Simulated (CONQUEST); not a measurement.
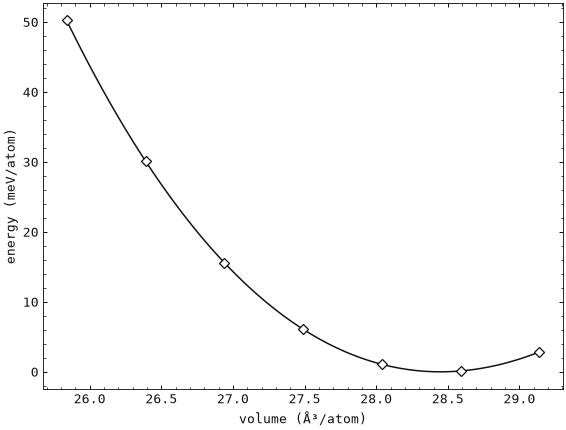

Plotted: energy against volume.

Calculation (CONQUEST 1.3): DFT in numerical atomic orbitals with pseudopotentials, no spin polarisation; energies at scaled volumes of the given cell, shape and fractions fixed, counted from the fit's minimum, third-order Birch-Murnaghan fit. Level: PBEsol.

> For which of these solids was it computed?
A. AlN, F-43m (No. 216)
B. InAs, F-43m (No. 216)
C. CdSe, F-43m (No. 216)

B, InAs: energy from 0.09 meV/atom to 50.23 meV/atom, V0 28.45 Å³/atom, B0 56.7 GPa. The others give: AlN, energy from 0.01 meV/atom to 45.20 meV/atom, V0 10.62 Å³/atom, B0 186 GPa; CdSe, energy from 0.14 meV/atom to 22.88 meV/atom, V0 28.52 Å³/atom, B0 51.8 GPa.

Cost: 3 timed runs behind this (PBEsol equation of state) took 4.6 to 11 min of wall time each, on one thread of various AMD EPYC and Intel Xeon processors. The hosts were shared, so the times are rough.
